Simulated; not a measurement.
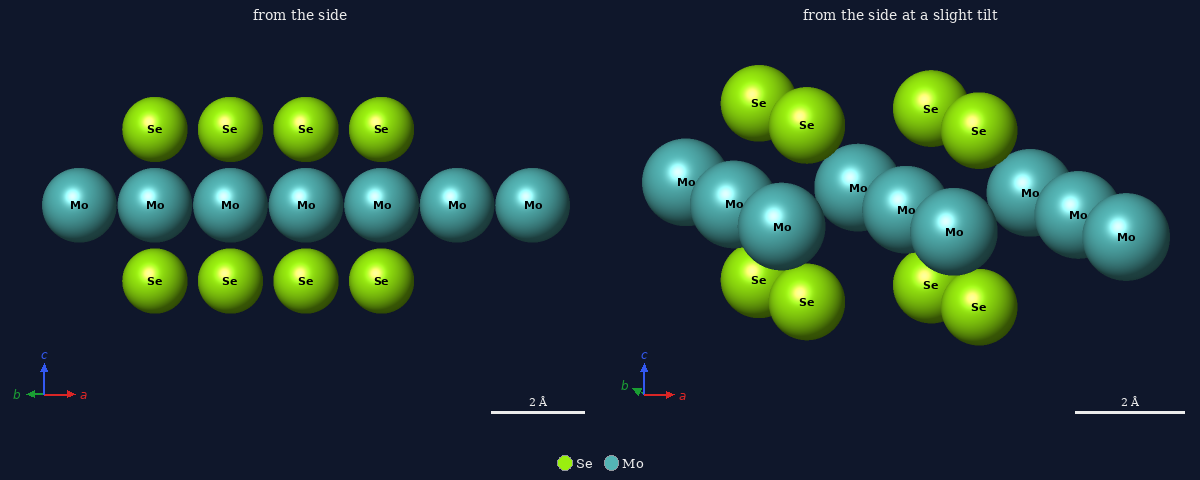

A spheres-only picture of a periodic sheet, seen from the side and from the side at a slight tilt. The surface normal points up in side views; the vacuum is left out. 2×2 cells are drawn in the plane, with atoms at the edges repeated.

The cell holds 1 Mo, 2 Se.

Are the two faces alike, and what ends them?

Answer. The top face ends in Se, the bottom face in Se. The two faces are alike.

Give the thickness from the bottom atom to the top atom.

Answer. About 3.3 Å from the lowest to the highest atom.

Count the planes and say what each contains, starting at the top.

Answer. Three planes: Se / Mo / Se.

The structure was taken from a structure based on an entry of the Crystallography Open Database, from which a slab or single sheet was cut. The cell was then strained or its atoms displaced on purpose. The atoms were relaxed in a fixed cell with DFT PBE+D3(BJ), scalar-relativistic, plane waves, PAW.

Cost: the PBE+D3(BJ) relaxation behind this (3 atoms in its input) took 12 s (wall time) on 4 threads of AMD EPYC 9R45 (Zen 5), with a peak memory of 0.88 GiB. The host was shared, and the program was a development build.
